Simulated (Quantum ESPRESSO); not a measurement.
**Geometry relaxation of Hg**

- system: Hg (P1, 3 atoms in the cell)
- method: Kohn-Sham DFT of a periodic cell, PBE with D3M, GBRV 1.5 PBE, no spin polarisation (Quantum ESPRESSO 7.5)

The structure derives from a Materials Project entry. The run did not end well.

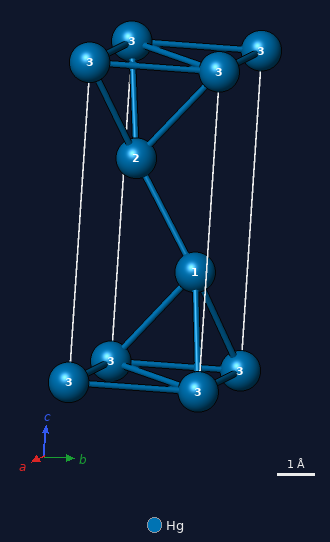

The structure as given in the input (ball-and-stick view of the reduced cell, seen slightly off an axis; atoms are numbered from 1 in the order of the input). An atom can appear more than once, as a periodic image.

Input file:
```python
import numpy as np
from ase.calculators.espresso import Espresso, EspressoProfile
from ase.io import read

atoms = read('Hg.cif')

input_data = {
    'control': {'calculation': 'scf', 'prefix': 'pwscf', 'outdir': './tmp', 'tprnfor': True, 'tstress': True, 'disk_io': 'low'},
    'system': {'ecutwfc': 45.0, 'ecutrho': 360.0, 'nbnd': 26, 'occupations': 'smearing', 'smearing': 'gaussian', 'degauss': 0.00999582, 'vdw_corr': 'grimme-d3', 'dftd3_version': 5},
    'electrons': {'conv_thr': 6e-10, 'electron_maxstep': 120, 'mixing_beta': 0.5},
}
pseudopotentials = {'Hg': 'hg_pbe_v1.uspp.F.UPF'}
profile = EspressoProfile(command='pw.x', pseudo_dir='pseudo')
dft = Espresso(profile=profile, input_data=input_data, pseudopotentials=pseudopotentials, kpts=(4, 4, 1), koffset=(0, 0, 0))
atoms.calc = dft

from ase.optimize import FIRE
done = FIRE(atoms, trajectory='opt.traj').run(fmax=0.02, steps=30)
print('converged', done)
print(f'energy {atoms.get_potential_energy():.8f} eV')
print('forces (eV/A)')
print(np.round(atoms.get_forces(), 6))
print('stress (eV/A^3, Voigt)')
print(np.round(atoms.get_stress(), 8))
print(f'Fermi level {dft.get_fermi_level():.4f} eV')
```

File Hg.cif:
```
data_Hg
_cell_length_a 3.60579603
_cell_length_b 3.60579603
_cell_length_c 8.69827037
_cell_angle_alpha 101.99166023
_cell_angle_beta 101.99166023
_cell_angle_gamma 60.06197357
_space_group_name_H-M_alt 'P1'
_space_group_name_Hall 'P 1'
_space_group_IT_number 1
loop_
_space_group_symop_operation_xyz
'x,y,z'
loop_
_atom_site_label
_atom_site_type_symbol
_atom_site_symmetry_multiplicity
_atom_site_Wyckoff_symbol
_atom_site_fract_x
_atom_site_fract_y
_atom_site_fract_z
_atom_site_occupancy
Hg1 Hg 1 a 0.7769580100 0.7709384000 0.3355811300 1
Hg2 Hg 1 a 0.2283537500 0.2258789000 0.6676245800 1
Hg3 Hg 1 a 0.9946882400 0.0031827100 0.9967942900 1
```

Launched with:
```bash
OMP_NUM_THREADS=1 python run.py
```

Output:
```
Step          Energy          fmax
FIRE:    0    -4401.065628        0.078493
FIRE:    1    -4401.065747        0.078317
FIRE:    2    -4401.065983        0.077983
FIRE:    3    -4401.066335        0.077467
FIRE:    4    -4401.066799        0.076772
FIRE:    5    -4401.067371        0.075893
FIRE:    6    -4401.068046        0.074818
FIRE:    7    -4401.068817        0.073569
FIRE:    8    -4401.069773        0.071953
FIRE:    9    -4401.070941        0.069914
FIRE:   10    -4401.072343        0.067338
FIRE:   11    -4401.073996        0.064092
FIRE:   12    -4401.075892        0.060109
FIRE:   13    -4401.077997        0.055459
FIRE:   14    -4401.080227        0.050945
FIRE:   15    -4401.082450        0.048655
FIRE:   16    -4401.084530        0.052771
FIRE:   17    -4401.086543        0.065874
FIRE:   18    -4401.089120        0.083876
FIRE:   19    -4401.093629        0.096965
FIRE:   20    -4401.101531        0.092545
FIRE:   21    -4401.112550        0.105499
FIRE:   22    -4401.125750        0.161517
FIRE:   23    -4401.159108        0.258969
FIRE:   24    -4401.236972        0.312460
FIRE:   25    -4401.318513        0.343128
FIRE:   26    -4401.395980        0.393904
FIRE:   27    -4401.490552        0.340727
FIRE:   28    -4401.570829        0.213377
FIRE:   29    -4401.601988        0.265032
FIRE:   30    -4401.605783        0.290300
converged False
energy -4401.60578327 eV
forces (eV/A)
[[-0.014439 -0.006842 -0.092778]
 [ 0.08364   0.046982 -0.186281]
 [-0.069201 -0.04014   0.279059]]
stress (eV/A^3, Voigt)
[ 0.02331937  0.02185307  0.05113587 -0.00365519 -0.00632794  0.00126247]
Fermi level 6.3031 eV
```

Trajectory as extended XYZ (Å, eV, eV/Å), 31 frames, from step=0 to step=30:
```
3
Lattice="3.1217 -1.8046 0.0000 3.1217 1.8046 0.0000 -2.0875 0.0000 8.4441" Properties=species:S:1:pos:R:3:forces:R:3 step=0 energy=-4401.06563
Hg    3.5824    2.0583    2.8337    0.0544   0.0310   0.0414
Hg    0.0233    0.0083    5.6375   -0.0610  -0.0329  -0.0368
Hg    1.7909   -1.0314    8.4170    0.0066   0.0019  -0.0046
3
Lattice="3.1217 -1.8046 0.0000 3.1217 1.8046 0.0000 -2.0875 0.0000 8.4441" Properties=species:S:1:pos:R:3:forces:R:3 step=1 energy=-4401.06575
Hg    3.5829    2.0586    2.8341    0.0543   0.0310   0.0413
Hg    0.0227    0.0080    5.6371   -0.0609  -0.0329  -0.0366
Hg    1.7910   -1.0314    8.4170    0.0067   0.0019  -0.0047
3
Lattice="3.1217 -1.8046 0.0000 3.1217 1.8046 0.0000 -2.0875 0.0000 8.4441" Properties=species:S:1:pos:R:3:forces:R:3 step=2 energy=-4401.06598
Hg    3.5840    2.0593    2.8349    0.0541   0.0309   0.0411
Hg    0.0215    0.0073    5.6364   -0.0608  -0.0328  -0.0363
Hg    1.7911   -1.0314    8.4169    0.0067   0.0019  -0.0048
3
Lattice="3.1217 -1.8046 0.0000 3.1217 1.8046 0.0000 -2.0875 0.0000 8.4441" Properties=species:S:1:pos:R:3:forces:R:3 step=3 energy=-4401.06634
Hg    3.5857    2.0602    2.8361    0.0538   0.0307   0.0407
Hg    0.0197    0.0063    5.6353   -0.0605  -0.0326  -0.0357
Hg    1.7913   -1.0313    8.4167    0.0067   0.0019  -0.0050
3
Lattice="3.1217 -1.8046 0.0000 3.1217 1.8046 0.0000 -2.0875 0.0000 8.4441" Properties=species:S:1:pos:R:3:forces:R:3 step=4 energy=-4401.06680
Hg    3.5878    2.0614    2.8378    0.0534   0.0304   0.0401
Hg    0.0172    0.0050    5.6338   -0.0602  -0.0324  -0.0350
Hg    1.7916   -1.0312    8.4165    0.0068   0.0020  -0.0051
3
Lattice="3.1217 -1.8046 0.0000 3.1217 1.8046 0.0000 -2.0875 0.0000 8.4441" Properties=species:S:1:pos:R:3:forces:R:3 step=5 energy=-4401.06737
Hg    3.5905    2.0630    2.8398    0.0528   0.0301   0.0396
Hg    0.0142    0.0034    5.6320   -0.0597  -0.0321  -0.0340
Hg    1.7919   -1.0311    8.4163    0.0069   0.0020  -0.0055
3
Lattice="3.1217 -1.8046 0.0000 3.1217 1.8046 0.0000 -2.0875 0.0000 8.4441" Properties=species:S:1:pos:R:3:forces:R:3 step=6 energy=-4401.06805
Hg    3.5938    2.0648    2.8423    0.0522   0.0297   0.0387
Hg    0.0106    0.0014    5.6299   -0.0592  -0.0318  -0.0328
Hg    1.7923   -1.0310    8.4160    0.0070   0.0021  -0.0059
3
Lattice="3.1217 -1.8046 0.0000 3.1217 1.8046 0.0000 -2.0875 0.0000 8.4441" Properties=species:S:1:pos:R:3:forces:R:3 step=7 energy=-4401.06882
Hg    3.5975    2.0669    2.8451    0.0514   0.0293   0.0377
Hg    0.0063   -0.0008    5.6274   -0.0586  -0.0314  -0.0314
Hg    1.7928   -1.0309    8.4156    0.0072   0.0021  -0.0063
3
Lattice="3.1217 -1.8046 0.0000 3.1217 1.8046 0.0000 -2.0875 0.0000 8.4441" Properties=species:S:1:pos:R:3:forces:R:3 step=8 energy=-4401.06977
Hg    3.6023    2.0697    2.8486    0.0504   0.0287   0.0364
Hg    0.0009   -0.0037    5.6244   -0.0578  -0.0309  -0.0296
Hg    1.7934   -1.0307    8.4151    0.0074   0.0022  -0.0068
3
Lattice="3.1217 -1.8046 0.0000 3.1217 1.8046 0.0000 -2.0875 0.0000 8.4441" Properties=species:S:1:pos:R:3:forces:R:3 step=9 energy=-4401.07094
Hg    3.6082    2.0731    2.8531    0.0492   0.0280   0.0345
Hg   -0.0058   -0.0074    5.6206   -0.0568  -0.0303  -0.0273
Hg    1.7942   -1.0305    8.4145    0.0076   0.0024  -0.0073
3
Lattice="3.1217 -1.8046 0.0000 3.1217 1.8046 0.0000 -2.0875 0.0000 8.4441" Properties=species:S:1:pos:R:3:forces:R:3 step=10 energy=-4401.07234
Hg    3.6157    2.0773    2.8585    0.0476   0.0270   0.0321
Hg   -0.0143   -0.0119    5.6160   -0.0555  -0.0295  -0.0242
Hg    1.7953   -1.0302    8.4136    0.0079   0.0025  -0.0079
3
Lattice="3.1217 -1.8046 0.0000 3.1217 1.8046 0.0000 -2.0875 0.0000 8.4441" Properties=species:S:1:pos:R:3:forces:R:3 step=11 energy=-4401.07400
Hg    3.6249    2.0825    2.8652    0.0455   0.0258   0.0286
Hg   -0.0248   -0.0176    5.6105   -0.0538  -0.0285  -0.0200
Hg    1.7966   -1.0298    8.4124    0.0083   0.0027  -0.0087
3
Lattice="3.1217 -1.8046 0.0000 3.1217 1.8046 0.0000 -2.0875 0.0000 8.4441" Properties=species:S:1:pos:R:3:forces:R:3 step=12 energy=-4401.07589
Hg    3.6362    2.0890    2.8732    0.0428   0.0242   0.0240
Hg   -0.0379   -0.0245    5.6041   -0.0516  -0.0273  -0.0143
Hg    1.7983   -1.0292    8.4108    0.0088   0.0030  -0.0097
3
Lattice="3.1217 -1.8046 0.0000 3.1217 1.8046 0.0000 -2.0875 0.0000 8.4441" Properties=species:S:1:pos:R:3:forces:R:3 step=13 energy=-4401.07800
Hg    3.6501    2.0969    2.8826    0.0393   0.0222   0.0176
Hg   -0.0540   -0.0331    5.5969   -0.0488  -0.0256  -0.0065
Hg    1.8005   -1.0285    8.4087    0.0095   0.0034  -0.0111
3
Lattice="3.1217 -1.8046 0.0000 3.1217 1.8046 0.0000 -2.0875 0.0000 8.4441" Properties=species:S:1:pos:R:3:forces:R:3 step=14 energy=-4401.08023
Hg    3.6668    2.1064    2.8932    0.0347   0.0195   0.0091
Hg   -0.0737   -0.0436    5.5892   -0.0451  -0.0234   0.0039
Hg    1.8035   -1.0276    8.4057    0.0104   0.0039  -0.0130
3
Lattice="3.1217 -1.8046 0.0000 3.1217 1.8046 0.0000 -2.0875 0.0000 8.4441" Properties=species:S:1:pos:R:3:forces:R:3 step=15 energy=-4401.08245
Hg    3.6869    2.1177    2.9048    0.0288   0.0161  -0.0024
Hg   -0.0976   -0.0563    5.5819   -0.0403  -0.0207   0.0177
Hg    1.8074   -1.0262    8.4015    0.0115   0.0046  -0.0153
3
Lattice="3.1217 -1.8046 0.0000 3.1217 1.8046 0.0000 -2.0875 0.0000 8.4441" Properties=species:S:1:pos:R:3:forces:R:3 step=16 energy=-4401.08453
Hg    3.7103    2.1310    2.9160    0.0218   0.0119  -0.0176
Hg   -0.1263   -0.0714    5.5767   -0.0346  -0.0175   0.0358
Hg    1.8127   -1.0243    8.3955    0.0128   0.0056  -0.0182
3
Lattice="3.1217 -1.8046 0.0000 3.1217 1.8046 0.0000 -2.0875 0.0000 8.4441" Properties=species:S:1:pos:R:3:forces:R:3 step=17 energy=-4401.08654
Hg    3.7367    2.1458    2.9248    0.0148   0.0077  -0.0358
Hg   -0.1597   -0.0889    5.5764   -0.0291  -0.0144   0.0573
Hg    1.8197   -1.0217    8.3870    0.0143   0.0066  -0.0216
3
Lattice="3.1217 -1.8046 0.0000 3.1217 1.8046 0.0000 -2.0875 0.0000 8.4441" Properties=species:S:1:pos:R:3:forces:R:3 step=18 energy=-4401.08912
Hg    3.7652    2.1618    2.9285    0.0111   0.0054  -0.0543
Hg   -0.1973   -0.1085    5.5843   -0.0263  -0.0130   0.0786
Hg    1.8288   -1.0181    8.3754    0.0151   0.0075  -0.0243
3
Lattice="3.1217 -1.8046 0.0000 3.1217 1.8046 0.0000 -2.0875 0.0000 8.4441" Properties=species:S:1:pos:R:3:forces:R:3 step=19 energy=-4401.09363
Hg    3.7954    2.1786    2.9240    0.0162   0.0082  -0.0677
Hg   -0.2389   -0.1300    5.6041   -0.0298  -0.0155   0.0910
Hg    1.8402   -1.0133    8.3601    0.0136   0.0073  -0.0232
3
Lattice="3.1217 -1.8046 0.0000 3.1217 1.8046 0.0000 -2.0875 0.0000 8.4441" Properties=species:S:1:pos:R:3:forces:R:3 step=20 energy=-4401.10153
Hg    3.8285    2.1968    2.9079    0.0360   0.0197  -0.0702
Hg   -0.2857   -0.1543    5.6394   -0.0412  -0.0230   0.0796
Hg    1.8539   -1.0073    8.3408    0.0052   0.0033  -0.0094
3
Lattice="3.1217 -1.8046 0.0000 3.1217 1.8046 0.0000 -2.0875 0.0000 8.4441" Properties=species:S:1:pos:R:3:forces:R:3 step=21 energy=-4401.11255
Hg    3.8691    2.2192    2.8773    0.0747   0.0428  -0.0609
Hg   -0.3412   -0.1833    5.6913   -0.0545  -0.0324   0.0249
Hg    1.8687   -1.0006    8.3195   -0.0202  -0.0104   0.0360
3
Lattice="3.1217 -1.8046 0.0000 3.1217 1.8046 0.0000 -2.0875 0.0000 8.4441" Properties=species:S:1:pos:R:3:forces:R:3 step=22 energy=-4401.12575
Hg    3.9284    2.2523    2.8314    0.1326   0.0779  -0.0494
Hg   -0.4104   -0.2206    5.7496   -0.0593  -0.0373  -0.0836
Hg    1.8786   -0.9965    8.3071   -0.0733  -0.0407   0.1329
3
Lattice="3.1217 -1.8046 0.0000 3.1217 1.8046 0.0000 -2.0875 0.0000 8.4441" Properties=species:S:1:pos:R:3:forces:R:3 step=23 energy=-4401.15911
Hg    4.0225    2.3058    2.7725    0.2079   0.1241  -0.0443
Hg   -0.4954   -0.2677    5.7865   -0.0889  -0.0561  -0.1754
Hg    1.8696   -1.0029    8.3291   -0.1190  -0.0679   0.2197
3
Lattice="3.1217 -1.8046 0.0000 3.1217 1.8046 0.0000 -2.0875 0.0000 8.4441" Properties=species:S:1:pos:R:3:forces:R:3 step=24 energy=-4401.23697
Hg    4.1451    2.3769    2.7156    0.2674   0.1612  -0.0130
Hg   -0.5834   -0.3180    5.7753   -0.1940  -0.1186  -0.1279
Hg    1.8349   -1.0236    8.3972   -0.0734  -0.0426   0.1409
3
Lattice="3.1217 -1.8046 0.0000 3.1217 1.8046 0.0000 -2.0875 0.0000 8.4441" Properties=species:S:1:pos:R:3:forces:R:3 step=25 energy=-4401.31851
Hg    4.2692    2.4499    2.6777    0.2597   0.1587   0.1245
Hg   -0.6728   -0.3706    5.7457   -0.2873  -0.1749  -0.0678
Hg    1.8002   -1.0441    8.4648    0.0276   0.0163  -0.0567
3
Lattice="3.1217 -1.8046 0.0000 3.1217 1.8046 0.0000 -2.0875 0.0000 8.4441" Properties=species:S:1:pos:R:3:forces:R:3 step=26 energy=-4401.39598
Hg    4.3955    2.5251    2.6703    0.1992   0.1245   0.3162
Hg   -0.7792   -0.4340    5.7146   -0.3226  -0.1975  -0.0259
Hg    1.7803   -1.0559    8.5033    0.1235   0.0730  -0.2903
3
Lattice="3.1217 -1.8046 0.0000 3.1217 1.8046 0.0000 -2.0875 0.0000 8.4441" Properties=species:S:1:pos:R:3:forces:R:3 step=27 energy=-4401.49055
Hg    4.5127    2.5957    2.7061    0.1723   0.1093   0.2729
Hg   -0.8980   -0.5055    5.6887   -0.2833  -0.1751   0.0225
Hg    1.7819   -1.0550    8.4933    0.1111   0.0658  -0.2954
3
Lattice="3.1217 -1.8046 0.0000 3.1217 1.8046 0.0000 -2.0875 0.0000 8.4441" Properties=species:S:1:pos:R:3:forces:R:3 step=28 energy=-4401.57083
Hg    4.6175    2.6594    2.7639    0.1630   0.1027   0.0266
Hg   -1.0169   -0.5776    5.6727   -0.1796  -0.1128   0.0235
Hg    1.7961   -1.0466    8.4515    0.0166   0.0101  -0.0502
3
Lattice="3.1217 -1.8046 0.0000 3.1217 1.8046 0.0000 -2.0875 0.0000 8.4441" Properties=species:S:1:pos:R:3:forces:R:3 step=29 energy=-4401.60199
Hg    4.7241    2.7248    2.8139    0.1041   0.0657  -0.1389
Hg   -1.1372   -0.6511    5.6632   -0.0321  -0.0236  -0.1126
Hg    1.8098   -1.0384    8.4110   -0.0720  -0.0420   0.2516
3
Lattice="3.1217 -1.8046 0.0000 3.1217 1.8046 0.0000 -2.0875 0.0000 8.4441" Properties=species:S:1:pos:R:3:forces:R:3 step=30 energy=-4401.60578
Hg    4.8413    2.7969    2.8405   -0.0144  -0.0068  -0.0928
Hg   -1.2566   -0.7246    5.6370    0.0836   0.0470  -0.1863
Hg    1.8119   -1.0371    8.4106   -0.0692  -0.0401   0.2791
```

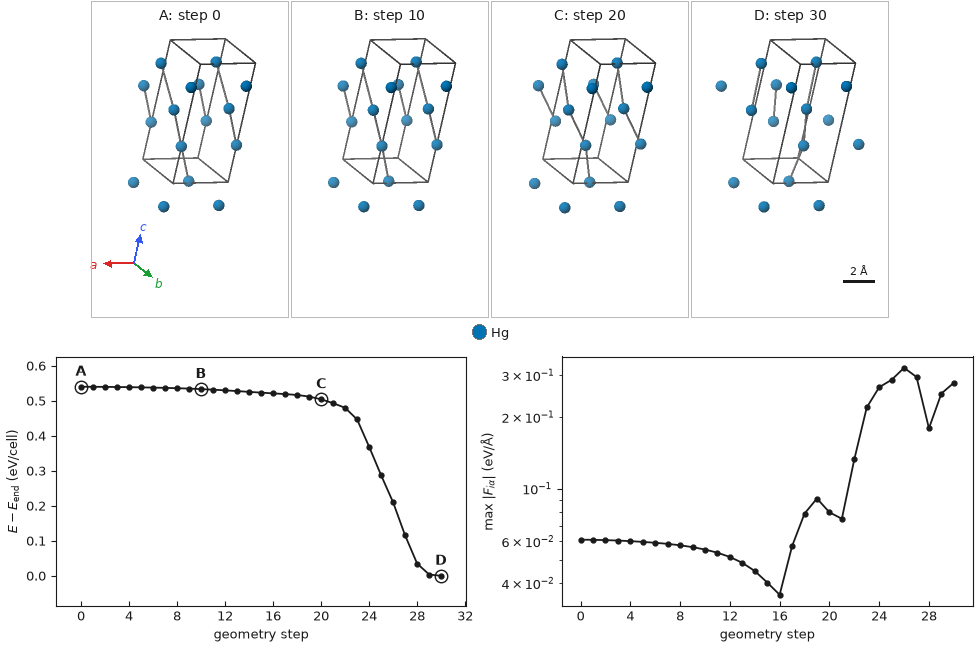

Frames of the relaxation (ball-and-stick view of the reduced cell, repeated 2 × 2 × 1, seen at an oblique angle) above the curves, on which the letters mark them (steps are counted from 0).

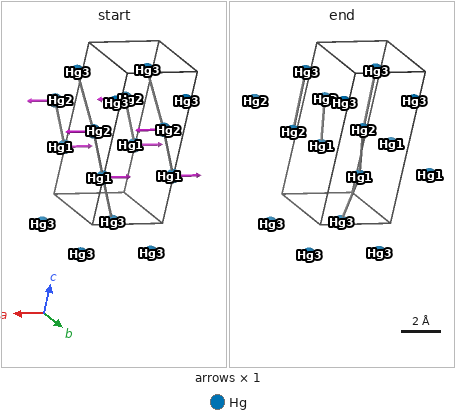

Before (left) and after (right) the relaxation, at one scale (ball-and-stick view of the reduced cell, repeated 2 × 2 × 1, seen at an oblique angle). The pink arrows give the displacements, at true length. The relaxation stopped without meeting its thresholds, so the last structure isn't shown to be converged. Over 30 geometry steps the energy falls by 0.540 eV per cell of the calculation. The largest force component goes from 0.061 to 0.28 eV/Å. The largest move is that of Hg2, 1.47 Å. The cell stays as it was. Among the contacts that change: Hg1–Hg2 2.848 → 4.430 Å, Hg1–Hg3 2.923 → 3.033 Å, Hg2–Hg3 3.185 → 3.150 Å. New near contacts form: Hg1–Hg2 (4.18 → 2.80 Å). Near contacts open: Hg1–Hg2 (2.85 → 4.43 Å). The space group stays P1 (No. 1). (Atoms are counted from 1 in the order of the input.)

Outcome:

```json
{"quantity": "outcome", "value": "not converged"}
{"quantity": "space group (tolerance 0.01 Å)", "value": "P1 (1)"}
{"quantity": "electrons treated", "value": "36"}
{"quantity": "free energy", "value": "−4401.6062 eV"}
{"quantity": "Fermi energy", "value": "6.303 eV"}
{"quantity": "gap on the k-point mesh", "value": "0.31 eV"}
{"quantity": "pressure", "value": "−5.14 GPa"}
{"quantity": "final volume", "value": "95.14 Å³"}
{"quantity": "largest force (length of the vector) at the end", "value": "0.290 eV/Å"}
{"quantity": "final cell", "value": "a = 3.606 Å, b = 3.606 Å, c = 8.698 Å, α = 101.99°, β = 101.99°, γ = 60.06°"}
{"quantity": "hardware", "value": "1 thread of AMD EPYC (Zen 4), 16 GiB of memory available, shared host"}
{"quantity": "wall time", "value": "9.3 min"}
{"quantity": "peak memory", "value": "0.31 GiB"}
```

What went wrong:

The run did not converge. Its last values aren't those of a finished run. Points of doubt noted for this run: coarse mesh.
